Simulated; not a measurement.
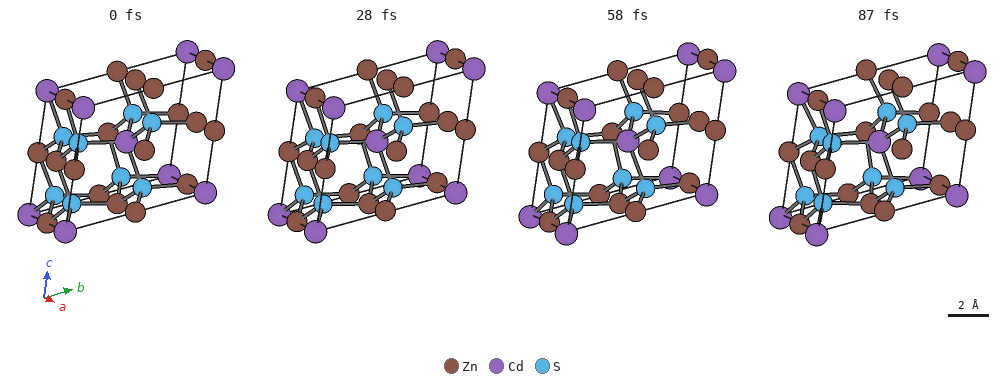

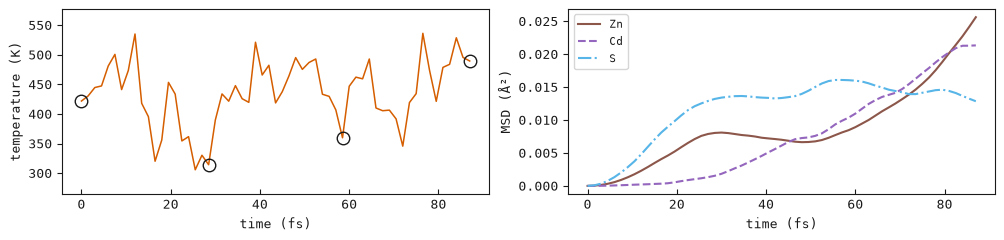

First-principles dynamics of a 16-atom cell of Zn₃CdS₄ (set up in P-43m), 87 fs long. Frames and the history of the run. The picture is a ball-and-stick view of the reduced simulation cell, seen slightly off an axis. Bonds to atoms that aren't drawn are left out. Lengths and directions refer to the drawn axes.

Computed with an electronic-structure code, DFT PBE, scalar-relativistic, plane waves, PAW. Settings: plane-wave cutoff 420 eV; k-point mesh 2 × 2 × 2; Fermi-Dirac smearing 0.0388 eV; volume 1.01 times that of the reference cell; Langevin thermostat (NVT); set temperature 450 K; time step 1.5 fs; friction 0.05 per fs.

Input file:
```yaml
crystal:
  lattice:
    - [-5.5293211645, 5.5293211645, 0.0]
    - [0.0, 5.5293211645, -5.5293211645]
    - [-5.5293211645, 0.0, -5.5293211645]
  atoms:
    - { symbol: Zn, position: [0.0, 0.5, 0.0] }
    - { symbol: Zn, position: [0.5, 0.0, 0.5] }
    - { symbol: Zn, position: [0.5, 0.5, 0.0] }
    - { symbol: Zn, position: [0.0, 0.0, 0.5] }
    - { symbol: Zn, position: [0.5, 0.0, 0.0] }
    - { symbol: Zn, position: [0.0, 0.5, 0.5] }
    - { symbol: Cd, position: [0.5, 0.5, 0.5] }
    - { symbol: Cd, position: [0.0, 0.0, 0.0] }
    - { symbol: S, position: [0.631340095, 0.631340095, 0.105979715] }
    - { symbol: S, position: [0.131340095, 0.131340095, 0.605979715] }
    - { symbol: S, position: [0.631340095, 0.105979715, 0.631340095] }
    - { symbol: S, position: [0.131340095, 0.605979715, 0.131340095] }
    - { symbol: S, position: [0.105979715, 0.631340095, 0.631340095] }
    - { symbol: S, position: [0.605979715, 0.131340095, 0.131340095] }
    - { symbol: S, position: [0.631340095, 0.631340095, 0.631340095] }
    - { symbol: S, position: [0.131340095, 0.131340095, 0.131340095] }
basis:
  ecutwfc: 420
kpoints:
  mp_grid: { grid: [2, 2, 2], shift: [0.5, 0.5, 0.5] }
hamiltonian:
  xc: pbe
scf:
  occupations: { method: fermi_dirac, width: 0.0388 }
  lower_state_search: "off"
  convergence: { dr2_threshold: 1.0e-07 }
output:
  forces: true
  stress: true
md:
  timestep: 1.5
  n_steps: 58
  ensemble: nvt_langevin
  temperature: 450.0
  initial_velocities: maxwell_boltzmann
  seed: 78968
  friction: 0.05
```

Run as
```bash
dft run input.yaml --threads 4 --pin off --max-ram 5120MiB --backend cpu --events-out ev --progress --plain --runs-dir out
```

### What happens in this trajectory?

Over the second half the temperature averages 449 K (spread ±45 K). The potential energy still changes at the end, so equilibrium isn't shown. The potential energy in the second half lies on average 29.2 meV per atom above the first frame. The mean pressure there is 1.9 GPa. In the second half of the run the atoms are, in the root-mean-square, this far from where they began (common drift taken out): S 0.12 Å, Cd 0.12 Å, Zn 0.11 Å. The run lasts only 87 fs, too short to tell vibration from diffusion.

The run took about 5 core-minutes on a shared host.
